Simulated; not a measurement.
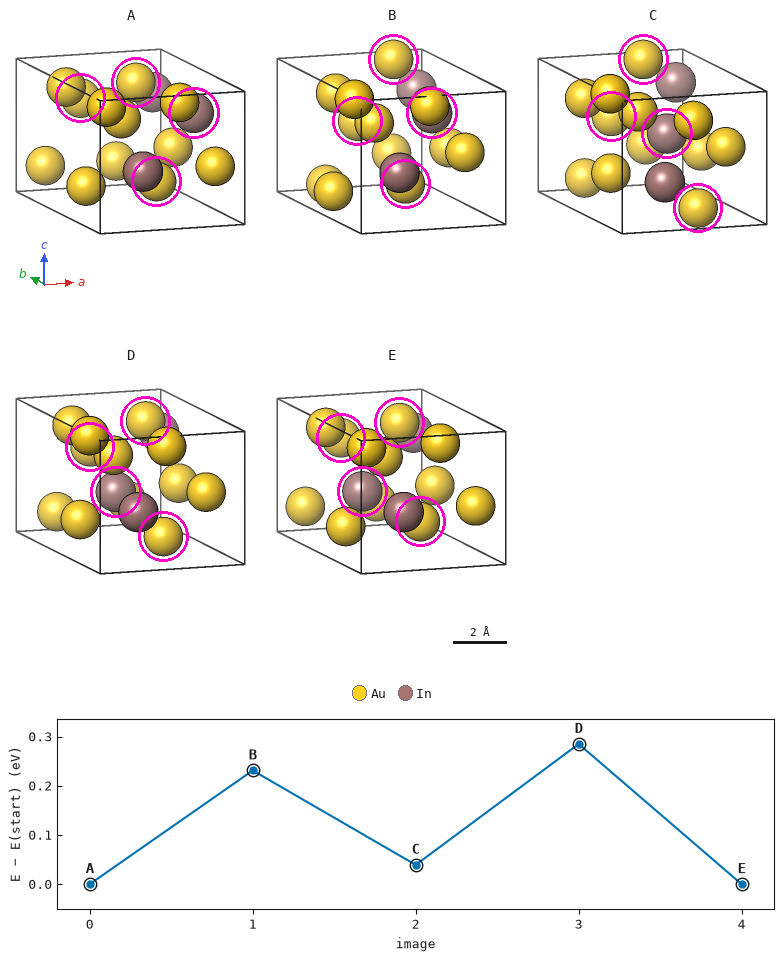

A search for the minimum-energy path of a defect cell of composition InAu₄ with an In vacancy (15 atoms in the cell) by the nudged elastic band. Images are numbered from 0 (start) to 4 (end). Frames A to E are images 0, 1, 2, 3, 4. Style: spheres-only. Shown: the simulation cell (origin moved), slightly off an axis. The atoms that move most are ringed.

All numbers below come from DFT, PAW plane waves, PBE.

The input:
```yaml
crystal:
  lattice:
    - [5.880417, 0.0, 0.0]
    - [0.0, 9.518574, 0.0]
    - [0.0, 0.0, 5.182468]
  atoms:
    - { symbol: Au, position: [-0.00304851, 0.25290299, 0.66765293] }
    - { symbol: Au, position: [0.49545429, -0.0002004, 0.3392528] }
    - { symbol: In, position: [0.00351147, -0.00166361, 0.33605436] }
    - { symbol: In, position: [0.49417469, 0.2499873, 0.67457138] }
    - { symbol: Au, position: [0.25284334, -0.00164687, 0.82567079] }
    - { symbol: Au, position: [0.75309491, 0.00320182, 0.8376355] }
    - { symbol: Au, position: [0.74773212, 0.24854928, 0.16509437] }
    - { symbol: Au, position: [0.24725158, 0.250447, 0.16583993] }
    - { symbol: Au, position: [0.00215209, 0.75064476, 0.66590965] }
    - { symbol: Au, position: [0.49855233, 0.50033204, 0.32125326] }
    - { symbol: In, position: [0.4992974, 0.74640328, 0.6775714] }
    - { symbol: Au, position: [0.25602686, 0.50068203, 0.82986523] }
    - { symbol: Au, position: [0.74293585, 0.49722624, 0.8323059] }
    - { symbol: Au, position: [0.75535266, 0.75010574, 0.16722619] }
    - { symbol: Au, position: [0.24902725, 0.75128708, 0.16885364] }
kpoints:
  mp_grid: { grid: [3, 2, 3] }
magnetization:
  spin_polarized: false
scf:
  occupations: { method: fermi_dirac, width: 0.1 }
hamiltonian:
  pseudopotentials: { kind: paw }
  xc: pbe
basis:
  ecutwfc: 420
neb:
  images: 3
  relax_end_points: true
  climbing: true
  f_tol: 0.1
  max_iterations: 40
  order_check: false
  final_atoms:
    - { symbol: Au, position: [-0.00304851, 0.25290299, 0.66765293] }
    - { symbol: Au, position: [0.49545429, -0.0002004, 0.3392528] }
    - { symbol: In, position: [0.00351147, -0.00166361, 0.33605436] }
    - { symbol: In, position: [0.00220784, 0.50247632, 0.33290569] }
    - { symbol: Au, position: [0.25284334, -0.00164687, 0.82567079] }
    - { symbol: Au, position: [0.75309491, 0.00320182, 0.8376355] }
    - { symbol: Au, position: [0.74773212, 0.24854928, 0.16509437] }
    - { symbol: Au, position: [0.24725158, 0.250447, 0.16583993] }
    - { symbol: Au, position: [0.00215209, 0.75064476, 0.66590965] }
    - { symbol: Au, position: [0.49855233, 0.50033204, 0.32125326] }
    - { symbol: In, position: [0.4992974, 0.74640328, 0.6775714] }
    - { symbol: Au, position: [0.25602686, 0.50068203, 0.82986523] }
    - { symbol: Au, position: [0.74293585, 0.49722624, 0.8323059] }
    - { symbol: Au, position: [0.75535266, 0.75010574, 0.16722619] }
    - { symbol: Au, position: [0.24902725, 0.75128708, 0.16885364] }
```

Command:
```bash
dft run input.yaml --threads 4 --pin off --max-ram 8192MiB --backend cpu --events-out ev --progress --plain --runs-dir out
```

Q: Describe the mechanism and the energy profile.

A: The path has more than one stage, and so few images may leave a stage unresolved. An In atom travels furthest, 4.10 Å from end to end, roughly along [−2 1 −1], on a path that bends up to 0.35 Å away from the straight line. At the highest image its nearest neighbour (Au) is 2.81 Å away, against 2.91 Å at the start, and the surrounding atoms stand up to 0.80 Å off the mean of their end positions. The two ends have the same energy, and the highest point, image 3, lies 0.285 eV above the start. The profile has 2 maxima (images 1, 3) with a dip at image 2 (+0.039 eV), so the process runs in steps. The band converged in 16 iterations. The largest component of the band force went from 13 to 0.052 eV/Å. The climbing image converged on the top of the path. Its curvatures weren't checked. The force threshold of 0.1 eV/Å is loose, so the barrier is approximate.

Limits of the set-up: the k-point mesh may be coarse for a cell with partly filled bands; the periodic images lie only 5.2 Å apart, so the values are limited by the cell's size.

Timing: the run behind this (15 atoms in its input) took 16 min (wall time) on 4 threads of Arm Neoverse V2, with a peak memory of 2.4 GiB. The host was shared, and the program was a development build.
